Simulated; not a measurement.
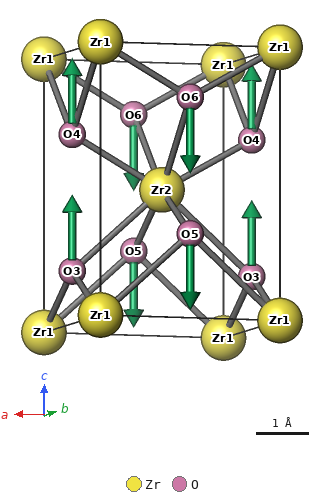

Normal modes of solid ZrO$_{2}$, at the zone centre. The optical levels lie at 72 (×2), 122 (×2), 279, 300, 320, 411 (×2), 425 (×2), 572, 614, 619 (×2) cm⁻¹. One mode is drawn. The green arrows give the relative displacements of the atoms. A ball-and-stick model of the cell of the calculation, seen from a free direction.

The calculation used an electronic-structure code, DFT PBE, scalar-relativistic, plane waves, PAW. (plane-wave cutoff 420 eV; k-point mesh 6 × 6 × 4; occupations gaussian; smearing width 0.05 eV; no spin polarisation)

Frequencies are those without the non-analytic (LO–TO) term.

**To which level does it belong?**

The level at 300 cm⁻¹. This is the A₁g mode, optical level 4 of 10, counted from below, Raman-active by symmetry. The Zr atoms stay at rest; all motion is along c; atoms of one kind move against one another, with no net shift of their sublattice.

Timing: a run of the PBE phonon calculation behind this took 14 s of wall time on 2 threads of Intel Xeon Platinum 8488C (Sapphire Rapids), with a peak memory of 0.49 GiB. The host was shared, and the program was a development build.
